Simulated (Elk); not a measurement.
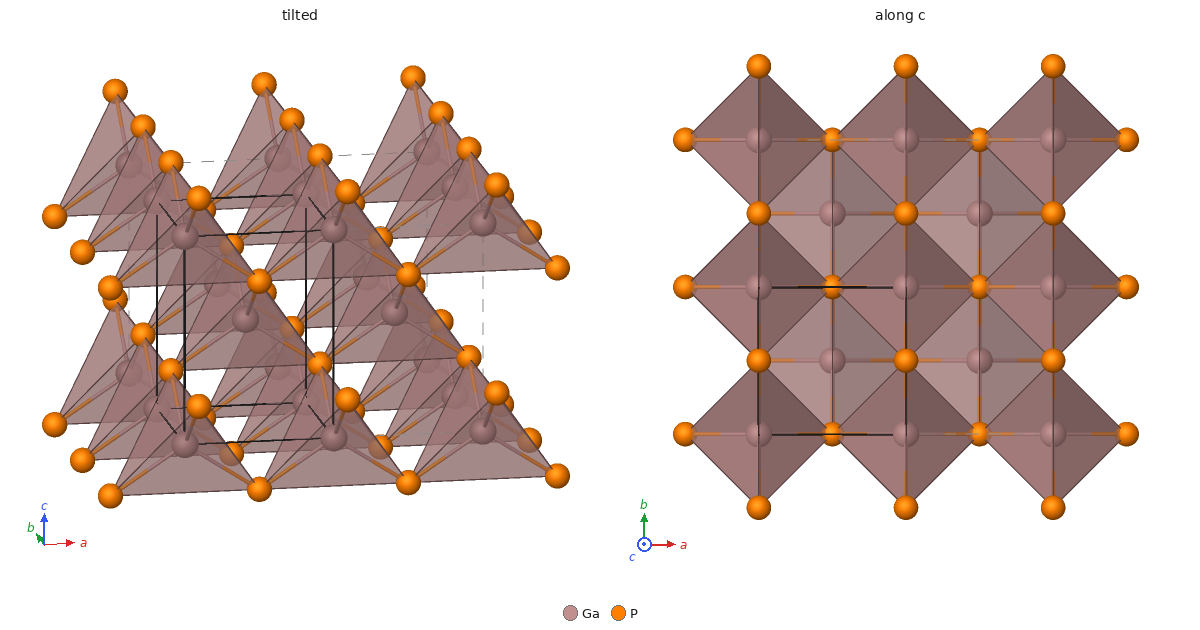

The crystal in a polyhedral representation, seen slightly off an axis and along the c axis. 2×2×1 cells are drawn; the solid outline is the conventional unit cell. Some neighbours outside the box are added.

Describe the arrangement of the atoms.

The stoichiometry is GaP. The lattice is body-centred orthorhombic and the space group Imm2 (No. 44). Atoms per cell: 4 (2 Ga, 2 P). The polyhedra are GaP4 tetrahedra; they share corners. Ga is coordinated by four P in a tetrahedral arrangement. About every P there are four Ga in a tetrahedral arrangement. The bonds build a three-dimensional framework.

Its origin is a structure as deposited in the Crystallography Open Database. The cell was then strained or its atoms displaced on purpose. An electronic-structure calculation with Elk was run on it.

The Elk run behind this (2 atoms in its input) took 8.7 min of wall time on one thread (processor not recorded).
